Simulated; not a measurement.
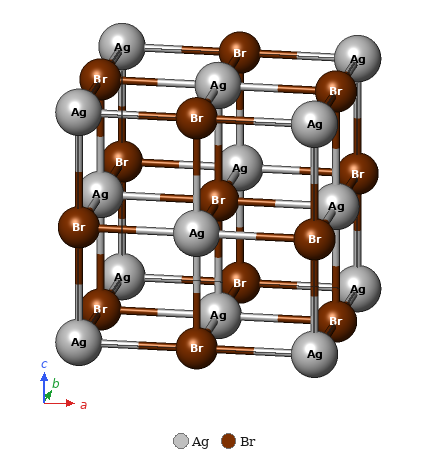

Figure: ball-and-stick view from a general direction. Thin lines show the conventional unit cell, with boundary atoms drawn in all their periodic places.

AgBr, space group Fm-3m (No. 225), a = 6.03 Å, b = 6.03 Å, c = 6.03 Å, α = 90.00°, β = 90.00°, γ = 90.00°.

Theory: DFT PBE, scalar-relativistic, plane waves, PAW. Numerical settings: a basis cut at 420 eV, k-points about 0.23 Å⁻¹ apart, Gaussian smearing of 0.02 eV, no spin polarisation.

Does it come out as a metal, or with a gap?

A semiconductor at this level, with a gap of 0.74 eV on the k-mesh (the true edges may lie between mesh points, so the gap can be somewhat smaller).

How far is the cell from zero pressure?

The computed pressure is -2.9 GPa (stretched: it would shrink).

The structure comes from a structure as deposited in the Crystallography Open Database. The cell was then strained or its atoms displaced on purpose. It was run through an electronic-structure code as a DFT input.

A run of the PBE single point behind this (2 atoms in its input) took 1.7 s of wall time on one thread of Arm Neoverse V2. The command was `dft run input.yaml --threads 1 --pin off --max-ram 2560MiB --backend cpu --events-out ev --progress --plain --runs-dir out`. The host was shared with other jobs. The program was a development build.
